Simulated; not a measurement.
# Single-point calculation, with input and output: TaN (part 1 of 2)

- system: TaN (Fm-3m, 2 atoms in the cell)
- method: DFT PBEsol+U, scalar-relativistic, plane waves, PAW, Ueff = 7 eV on Ta atom 1 d, spin-polarised

The structure derives from an entry of the Crystallography Open Database. It belongs to a series of runs on one base structure; here: from atoms, default search. Figures and captions count atoms from 1; the log counts them from 0 in places.

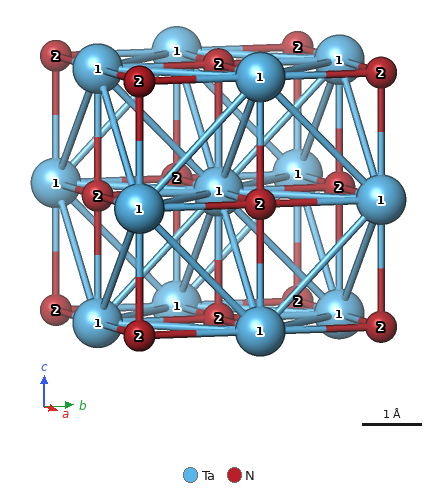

**Figure 1.** The input geometry (ball-and-stick view of the cell 4 times as large as that of the calculation, set on its symmetry axes, seen slightly off an axis; atoms are numbered from 1 in the order of the input). An atom can appear more than once, as a periodic image. Near neighbours in the periodic cell (some may lie outside the picture): Ta has 6 N at 2.18 Å and 12 Ta at 3.08 Å; N has 6 Ta at 2.18 Å.

**Key numbers**

```tsv
quantity	value
outcome	converged
space group (tolerance 0.01 Å)	Fm-3m (225)
electrons treated	18
free energy	−10187.3494 eV
Fermi energy	21.722 eV
gap on the k-point mesh	none (metallic)
net moment of the cell	0.05 μB
integrated absolute moment	0.62 μB
pressure	18.00 GPa
largest force (length of the vector)	under 0.001 eV/Å
hardware	2 threads of Arm Neoverse V2, 24 GiB of memory available, shared host
wall time	31 s (CPU time 60 s)
peak memory	0.45 GiB
```

**Notes**

Spin–orbit coupling is left out, which matters for Ta. The cell is under a pressure of 18.0 GPa at this level, so it is not at its volume of zero pressure.

**Input file**
```yaml
crystal:
  lattice:
    - [0.0, 2.17900131, 2.17900131]
    - [2.17900131, 0.0, 2.17900131]
    - [2.17900131, 2.17900131, 0.0]
  atoms:
    - { symbol: Ta, position: [0.5, 0.5, 0.5], spin: 2.0 }
    - { symbol: "N", position: [0.0, 0.0, 0.0] }
basis:
  ecutwfc: 420
  ecutrho_ratio: 4
kpoints:
  mp_grid: { grid: [7, 7, 7] }
hamiltonian:
  xc: pbesol
  hubbard: { sites: [{ site: 0, l: d, u_eff: 7.0 }], double_counting: amf }
scf:
  occupations: { method: gaussian, width: 0.05 }
output:
  forces: true
  stress: true
  eigenvalues: true
  populations: true
  hubbard: { sites: [{ site: 0, l: d }] }
  write_density: true
  write_potential: true
  elf: true
  volumetric_format: npy
magnetization:
  spin_polarized: true
```

Launch command:
```bash
dft run input.yaml --threads 2 --pin off --max-ram 3072MiB --backend cpu --events-out ev --progress --plain --runs-dir out
```

**Log**
```
Ta: projections on atomic orbitals take those of the free atom [Kr 4d10 4f14] 5s2 5p6 5d3 6s2, of charge +0.00 (hamiltonian.pseudopotentials.projection_atoms); the dataset's partial waves leave at most 6.0e-5 of an orbital's norm unspanned inside its sphere
N: projections on atomic orbitals take those of the free atom [He] 2s2 2p3, of charge +0.00 (hamiltonian.pseudopotentials.projection_atoms); the dataset's partial waves leave at most 9.3e-9 of an orbital's norm unspanned inside its sphere
Engine: dft, aarch64-unknown-linux-gnu
Pseudopotentials: kind: paw
Pseudopotential: Ta, paw, valence charge 13, recommended cutoff 420 eV (normal), Ta.paw
Pseudopotential: N, paw, valence charge 5, recommended cutoff 420 eV (normal), N.paw
Functional definition: PBEsol
  exchange = pbesol_x
  correlation = pbesol_c
Crystal: 2 atoms, lattice volume = 20.692 Å³
Basis set: ecut = 420 eV, 411 PW (Γ), exchange–correlation on 48×48×48 points (8 copies of the dense FFT grid, shifted against one another)
Bands: 14, of which v1, the nominal top of the filled ones, is band 9 counted from 1 (8 counted from 0)
Symmetry: 48 space group operations
Space group: Fm-3m (ITA 225), of the structure as read, at distance tolerance 2.7e-5 Å
Magnetic group: BNS 225.116 (UNI 1618), of the structure as read, at distance tolerance 2.7e-5 Å
k-points: 20 of 343
Non-local potential: Ta, projectors of the file, l = 0: 3, l = 1: 2, l = 2: 2, l = 3: 1
Non-local potential: N, projectors of the file, l = 0: 2, l = 1: 2, l = 2: 1
PAW form: soft (Blöchl's): semilocal exchange-correlation on the pseudo side does not see the compensation charge
PAW frozen core: Ta, regenerated for the run's functional, and the local potential with it (the file was generated under x = pbe(κ = 0.804, μ = 0.2195149727645171), c = pbe(β = 0.06672455060314922))
PAW frozen core: N, regenerated for the run's functional, and the local potential with it (the file was generated under x = pbe(κ = 0.804, μ = 0.2195149727645171), c = pbe(β = 0.06672455060314922))
PAW one-centre angular grid: Ta, 590 points (default); XC on 64 Gauss nodes
PAW one-centre angular grid: N, 110 points (default); XC on 64 Gauss nodes
Initial density: superposition of atomic densities (chi_scale 0.1, normalization cell, long waves kept (reshape's long-wave potential 0.00 eV rms))
Starting moments: Σ|m| = 2 μB on 1 of 2 sites
Initial wavefunctions: pseudopotential atomic-orbital guess
Functional: x = pbesol(κ = 0.804, μ = 0.12345679012345678), c = pbesol(β = 0.046)
iter 1 solved again at ethr=2.69e-3 eV; its pass at ethr=3.10e-3 eV (dr2=4.85e-1 eV) is discarded
SCF iter   1: F=—  HF=-10186.706611 eV  |F-HF|=—  |Δ(HF+E_count)|=         —  Δρ=8.62e-2 (↑8.62e-2 ↓8.25e-2)  dr2=4.85e-1  dr2_m=1.24e0  M=0.233 μB ∫|m|=0.319 μB  β_m=0.30  ethr=2.69e-3  ⟨swp⟩=1.0  Hψ=3692  notcnv=0
preconditioner: auto → none  [insulator: Δε(μ)=0.129 eV  Ē_g=12.581 eV  σ=0.050 eV  W_gap=0.75  n_scr=8 (ndim 8)  ℏωp=25.8 eV  f_vac=0.000  D(μ)=0.21/eV (n_scr^D=0)  ε∞_Penn≈5.2]
SCF iter   2: F=—  HF=-10186.892517 eV  |F-HF|=—  |Δ(HF+E_count)|=   1.86e-1  Δρ=6.12e-2 (↑5.69e-2 ↓6.12e-2)  dr2=5.51e-2  dr2_m=6.22e-1  M=0.223 μB ∫|m|=0.284 μB  β_m=0.30  ethr=2.69e-3  ⟨swp⟩=2.7  Hψ=929  notcnv=0
SCF iter   3: F=—  HF=-10187.047003 eV  |F-HF|=—  |Δ(HF+E_count)|=   1.54e-1  Δρ=4.33e-2 (↑4.04e-2 ↓4.33e-2)  dr2=2.43e-2  dr2_m=3.14e-1  M=0.219 μB ∫|m|=0.256 μB  β_m=0.30  ethr=3.06e-4  ⟨swp⟩=1.6  Hψ=904  notcnv=0  defer=18
SCF iter   4: F=—  HF=-10187.134750 eV  |F-HF|=—  |Δ(HF+E_count)|=   8.77e-2  Δρ=2.99e-2 (↑2.90e-2 ↓2.99e-2)  dr2=8.05e-4  dr2_m=1.64e-1  M=0.185 μB ∫|m|=0.217 μB  β_m=0.30  ethr=1.35e-4  ⟨swp⟩=2.4  Hψ=822  notcnv=0  defer=23
SCF iter   5: F=—  HF=-10187.177447 eV  |F-HF|=—  |Δ(HF+E_count)|=   4.27e-2  Δρ=2.15e-2 (↑2.15e-2 ↓2.15e-2)  dr2=1.65e-4  dr2_m=8.76e-2  M=0.156 μB ∫|m|=0.186 μB  β_m=0.30  ethr=4.47e-6  ⟨swp⟩=2.3  Hψ=893  notcnv=0  defer=23
SCF iter   6: F=—  HF=-10187.201300 eV  |F-HF|=—  |Δ(HF+E_count)|=   2.39e-2  Δρ=1.55e-2 (↑1.55e-2 ↓1.52e-2)  dr2=8.58e-5  dr2_m=4.47e-2  M=0.152 μB ∫|m|=0.172 μB  β_m=0.30  ethr=9.17e-7  ⟨swp⟩=2.5  Hψ=871  notcnv=0  defer=23
SCF iter   7: F=—  HF=-10187.213992 eV  |F-HF|=—  |Δ(HF+E_count)|=   1.27e-2  Δρ=1.10e-2 (↑1.10e-2 ↓1.09e-2)  dr2=4.17e-5  dr2_m=2.26e-2  M=0.152 μB ∫|m|=0.164 μB  β_m=0.30  ethr=4.77e-7  ⟨swp⟩=2.3  Hψ=862  notcnv=0  defer=23
Mixer restart at iter 7: flushing history
spin-set hold released at iteration 7 (site moments contracting): the magnetisation degrees of freedom join the quasi-Newton model from the next iteration; the mixer history was flushed
SCF iter   8: F=—  HF=-10187.220749 eV  |F-HF|=—  |Δ(HF+E_count)|=   6.76e-3  Δρ=7.85e-3 (↑7.85e-3 ↓7.75e-3)  dr2=3.47e-5  dr2_m=1.15e-2  M=0.152 μB ∫|m|=0.157 μB  β_m=0.65  ethr=2.31e-7  ⟨swp⟩=2.6  Hψ=949  notcnv=0  defer=24
SCF iter   9: F=—  HF=-10187.228644 eV  |F-HF|=—  |Δ(HF+E_count)|=   7.90e-3  Δρ=6.68e-4 (↑6.68e-4 ↓4.65e-4)  dr2=1.12e-5  dr2_m=5.71e-5  M=0.151 μB ∫|m|=0.152 μB  β_m=0.82  ethr=1.93e-7  ⟨swp⟩=2.9  Hψ=1074  notcnv=0  defer=24
SCF iter  10: F=—  HF=-10187.228709 eV  |F-HF|=—  |Δ(HF+E_count)|=   6.45e-5  Δρ=3.47e-4 (↑7.99e-5 ↓3.47e-4)  dr2=2.32e-5  dr2_m=7.11e-6  M=0.151 μB ∫|m|=0.152 μB  β_m=0.88  ethr=6.22e-8  ⟨swp⟩=2.2  Hψ=877  notcnv=0  defer=24
SCF iter  11: F=—  HF=-10187.228729 eV  |F-HF|=—  |Δ(HF+E_count)|=   2.03e-5  Δρ=3.66e-4 (↑3.66e-4 ↓2.29e-4)  dr2=7.75e-5  dr2_m=9.86e-7  M=0.151 μB ∫|m|=0.152 μB  β_m=0.63  ethr=6.22e-8  ⟨swp⟩=3.0  Hψ=998  notcnv=0  defer=24  recentre
iter 12 did not close the SCF: its close was put off for a magnetic moment that had not settled (scf_convergence_deferred on its scf_iter line)
SCF iter  12: F=-10187.228710 eV  HF=-10187.228710 eV  |F-HF|=7.31e-8  |Δ(HF+E_count)|=   1.95e-5  Δρ=2.18e-5 (↑1.15e-5 ↓2.18e-5)  dr2=2.69e-8  dr2_m=4.37e-8  M=0.151 μB ∫|m|=0.152 μB  β_m=0.82  ethr=5.56e-10  ⟨swp⟩=10.2  Hψ=4230  notcnv=0
iter 13 did not close the SCF: its close was put off for a magnetic moment that had not settled (scf_convergence_deferred on its scf_iter line)
SCF iter  13: F=-10187.228710 eV  HF=-10187.228710 eV  |F-HF|=1.02e-10  |Δ(HF+E_count)|=   1.04e-7  Δρ=7.09e-7 (↑7.09e-7 ↓5.65e-7)  dr2=1.20e-11  dr2_m=7.15e-11  M=0.151 μB ∫|m|=0.152 μB  β_m=0.91  ethr=1.50e-10  ⟨swp⟩=5.4  Hψ=2884  notcnv=0
SCF iter  14: F=-10187.228710 eV  HF=-10187.228710 eV  |F-HF|=0.00e0  |Δ(HF+E_count)|=  1.36e-10  Δρ=1.22e-7 (↑6.50e-8 ↓1.22e-7)  dr2=1.69e-12  dr2_m=1.35e-12  M=0.151 μB ∫|m|=0.152 μB  ethr=1.00e-12  ⟨swp⟩=3.8  Hψ=2261  notcnv=0
SCF 1 converged in 14 iterations: F = -10187.228710 eV  dr2 = 1.69e-12
  greatest PAW one-centre occupation: 1.000 electrons in one spin orbital (limit 2), on the Ta atom at site 0 (counted from 0), in its partial waves of l = 0
Symmetry: 12 space group operations
k-points: 44 of 343
Initial density: read from a saved state, or passed on in memory by an earlier SCF of this step, an earlier step, the calling program or the single point that the run made first
Starting moments: Σ|m| = 2 μB on 1 of 2 sites; this step starts from the density that it was given
SCF iter   1: F=—  HF=-10186.880962 eV  |F-HF|=—  |Δ(HF+E_count)|=         —  Δρ=4.45e-2 (↑4.39e-2 ↓4.45e-2)  dr2=7.73e-1  dr2_m=4.47e-3  M=0.000 μB ∫|m|=0.014 μB  ethr=5.56e-6  ⟨swp⟩=1.0  Hψ=9716  notcnv=0
preconditioner: auto → none  [insulator: Δε(μ)=0.300 eV  Ē_g=12.956 eV  σ=0.050 eV  W_gap=1.00  n_scr=8 (ndim 8)  ℏωp=25.8 eV  f_vac=0.000  D(μ)=0.00/eV (n_scr^D=0)  ε∞_Penn≈5.0]
SCF iter   2: F=—  HF=-10187.238974 eV  |F-HF|=—  |Δ(HF+E_count)|=         —  Δρ=6.49e-3 (↑6.49e-3 ↓5.55e-3)  dr2=2.88e-2  dr2_m=1.59e-4  M=0.005 μB ∫|m|=0.055 μB  ethr=5.56e-6  ⟨swp⟩=1.0  Hψ=7713  notcnv=0
SCF iter   3: F=—  HF=-10187.245086 eV  |F-HF|=—  |Δ(HF+E_count)|=   6.11e-3  Δρ=9.13e-4 (↑6.87e-4 ↓9.13e-4)  dr2=1.13e-4  dr2_m=9.36e-5  M=0.005 μB ∫|m|=0.148 μB  ethr=5.56e-6  ⟨swp⟩=1.0  Hψ=3965  notcnv=0
SCF iter   4: F=—  HF=-10187.349422 eV  |F-HF|=—  |Δ(HF+E_count)|=   1.04e-1  Δρ=8.92e-4 (↑8.92e-4 ↓6.33e-4)  dr2=2.31e-4  dr2_m=3.66e-5  M=-0.047 μB ∫|m|=0.599 μB  ethr=6.26e-7  ⟨swp⟩=1.0  Hψ=4860  notcnv=0
SCF iter   5: F=—  HF=-10187.349397 eV  |F-HF|=—  |Δ(HF+E_count)|=   2.47e-5  Δρ=8.95e-5 (↑8.95e-5 ↓8.13e-5)  dr2=4.18e-6  dr2_m=4.94e-7  M=-0.047 μB ∫|m|=0.603 μB  ethr=6.26e-7  ⟨swp⟩=1.0  Hψ=4132  notcnv=0
SCF iter   6: F=—  HF=-10187.349398 eV  |F-HF|=—  |Δ(HF+E_count)|=   9.99e-7  Δρ=1.20e-5 (↑7.27e-6 ↓1.20e-5)  dr2=7.64e-8  dr2_m=3.52e-9  M=-0.047 μB ∫|m|=0.604 μB  ethr=5.56e-10  ⟨swp⟩=1.9  Hψ=3868  notcnv=0
SCF iter   7: F=-10187.349398 eV  HF=-10187.349398 eV  |F-HF|=4.18e-10  |Δ(HF+E_count)|=   2.95e-8  Δρ=1.25e-6 (↑1.25e-6 ↓1.05e-6)  dr2=5.65e-10  dr2_m=4.79e-11  M=-0.047 μB ∫|m|=0.604 μB  ethr=4.25e-10  ⟨swp⟩=1.0  Hψ=3585  notcnv=0
SCF iter   8: F=-10187.349398 eV  HF=-10187.349398 eV  |F-HF|=4.20e-10  |Δ(HF+E_count)|=  1.82e-12  Δρ=1.26e-6 (↑1.26e-6 ↓1.05e-6)  dr2=5.72e-10  dr2_m=4.82e-11  M=-0.047 μB ∫|m|=0.604 μB  ethr=3.14e-12  ⟨swp⟩=1.0  Hψ=4277  notcnv=0
SCF 2 converged in 8 iterations: F = -10187.349398 eV  dr2 = 5.72e-10
Symmetry: 8 space group operations
k-points: 64 of 343
```
